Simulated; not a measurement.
ZnPt3: several calculations on one system

## 1. Vibrations

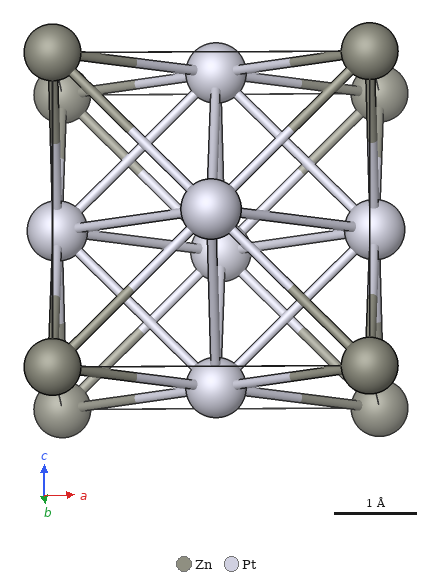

Normal modes of a crystal of ZnPt3 at 1.02 times its rest volume, space group Pm-3m (No. 221), at the zone centre. The picture is a ball-and-stick view of the cell of the calculation, seen from a free direction.

Theory: DFT LDA, scalar-relativistic, plane waves, PAW. Set-up: plane-wave cutoff 420 eV; k-point mesh 12 × 12 × 12; occupations fermi dirac; smearing width 0.15 eV; no spin polarisation.

The frequencies depend somewhat on the k-mesh and the smearing.

Q: List the optical modes.

A: The calculation's cell holds 4 atoms, so there are 9 optical modes, in 3 levels. The optical modes span T₂u + 2T₁u. No level is unstable.

```csv
level,symmetry,frequency (cm⁻¹),activity
1,T₂u,106,silent
2,T₁u,129,infrared-active
3,T₁u,192,infrared-active
```

The crystal is a metal, so free carriers screen the infrared response.

The displacement patterns (one member of each degenerate set):

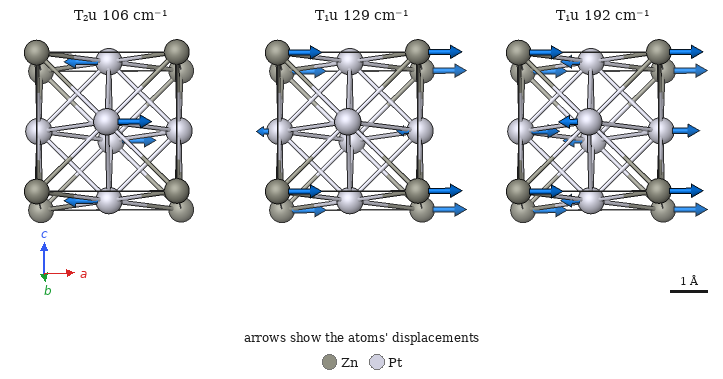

## 2. One mode

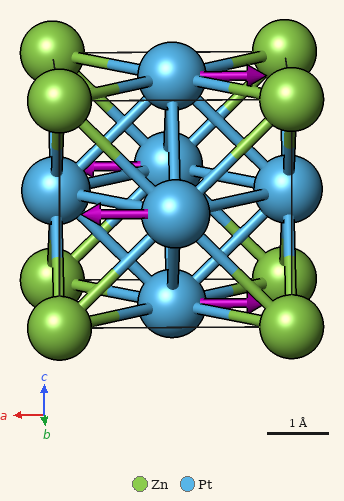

One vibrational mode of solid ZnPt₃ at 0.98 times its rest volume at the zone centre. The purple arrows are the displacements of the atoms (eigenvector over the root of the mass), of arbitrary overall length and sign. A ball-and-stick model of the cell of the calculation, seen from a free direction.

The calculation used DFT LDA, scalar-relativistic, plane waves, PAW. Set-up: plane-wave cutoff 420 eV; k-point mesh 12 × 12 × 12; occupations fermi dirac; smearing width 0.15 eV; no spin polarisation.

The frequencies depend somewhat on the k-mesh and the smearing.

Give the symmetry, activity and frequency of this mode.

This is the T₂u mode (triply degenerate; one member of the set is drawn) at 118 cm⁻¹, the lowest optical level, silent by symmetry (neither infrared- nor Raman-active). The Zn atoms stay at rest; all motion is along a; atoms of one kind move against one another, with no net shift of their sublattice.

## 3. Softest mode

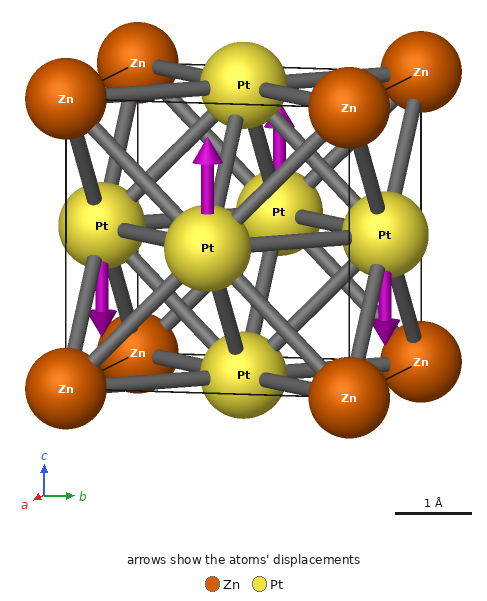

The lowest optical mode of a crystal of ZnPt3, space group Pm-3m (No. 221), at the zone centre. The purple arrows are the displacements of the atoms (eigenvector over the root of the mass), of arbitrary overall length and sign. The picture is a ball-and-stick view of the cell of the calculation, seen slightly off an axis.

Level of theory: DFT LDA, scalar-relativistic, plane waves, PAW.

Input file:
```yaml
crystal:
  lattice:
    - [3.8491508068, 0.0, 0.0]
    - [0.0, 3.8491508068, 0.0]
    - [0.0, 0.0, 3.8491508068]
  atoms:
    - { symbol: Zn, position: [0.0, 0.0, 0.0] }
    - { symbol: Pt, position: [0.0, 0.5, 0.5] }
    - { symbol: Pt, position: [0.5, 0.0, 0.5] }
    - { symbol: Pt, position: [0.5, 0.5, 0.0] }
basis:
  ecutwfc: 420
kpoints:
  mp_grid: { grid: [12, 12, 12] }
hamiltonian:
  xc: lda
scf:
  occupations: { method: fermi_dirac, width: 0.15 }
output:
  eigenvalues: true
phonons:
  method: dfpt
  eigenvectors: true
```

Run as
```bash
dft run input.yaml --threads 1 --pin off --max-ram 3072MiB --backend cpu --events-out ev --progress --plain --runs-dir out
```

The frequencies depend somewhat on the k-mesh and the smearing.

Question: Is this crystal at a minimum with respect to the drawn distortion?

Answer: Yes: this softest mode has a real frequency, and so have all others here. That speaks for this wave vector alone: the rest of the zone wasn't checked in this run. This is the T₂u mode (triply degenerate; one member of the set is drawn) at 3.36 THz, the lowest optical level, silent by symmetry (neither infrared- nor Raman-active). The Zn atoms stay at rest; all motion is along c; atoms of one kind move against one another, with no net shift of their sublattice.

Timing: 3 timed runs behind this (LDA phonon) took 4.8 to 8.1 min of wall time each, on one thread of Arm Neoverse V2. The hosts were shared, so the times are rough. The program was a development build.
